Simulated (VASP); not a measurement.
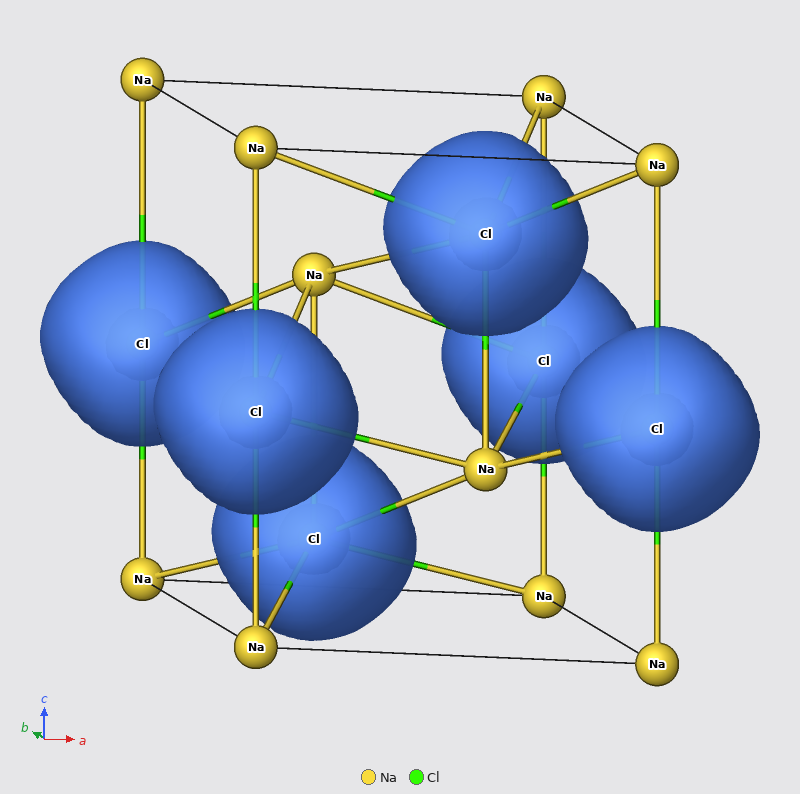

NaCl. Isosurface of the ELF at 0.75 (blue), seen slightly off an axis. Core shells and regions of very low density are left out. Sticks mark near contacts.

Space group R3m; a structure from a database of computed crystals, not necessarily the ambient phase; changed on purpose from its base cell (all Cl atoms moved +0.175 Å, as atom 2 towards its neighbour atom 1 (Na) at 3.033 A).

All numbers below come from VASP 6.6.1, Kohn-Sham DFT of a periodic cell, PBE, VASP PAW PBE potentials, recommended.

Core electrons are frozen (PAW), and the valence fields are smoothed inside the atomic spheres.

Identify the bonds, lone pairs and shells in this picture.

Answer. At this value the surface marks out three regions wrapped around Cl (the valence shell of each), counted in one cell of 6 atoms. Regions shared between cells count once. Profiles from the grid: Na–Cl (2.86 Å): the ELF peaks at about 0.90 in the valence shell of Cl, 0.8 Å from its nucleus, and falls to about 0 next to Na (a largely ionic contact). Na–Cl (2.98 Å): the ELF peaks at about 0.90 in the valence shell of Cl, 0.8 Å from its nucleus, and is about 0.40 at the midpoint: a closed-shell, largely ionic contact.

The PBE single point behind this (2 atoms in its input) took 14 s of wall time on one MPI rank of Intel Xeon Platinum 8375C (Ice Lake). Command: `mpirun -np 1 vasp_std > vasp.out`. The host was shared with other jobs.
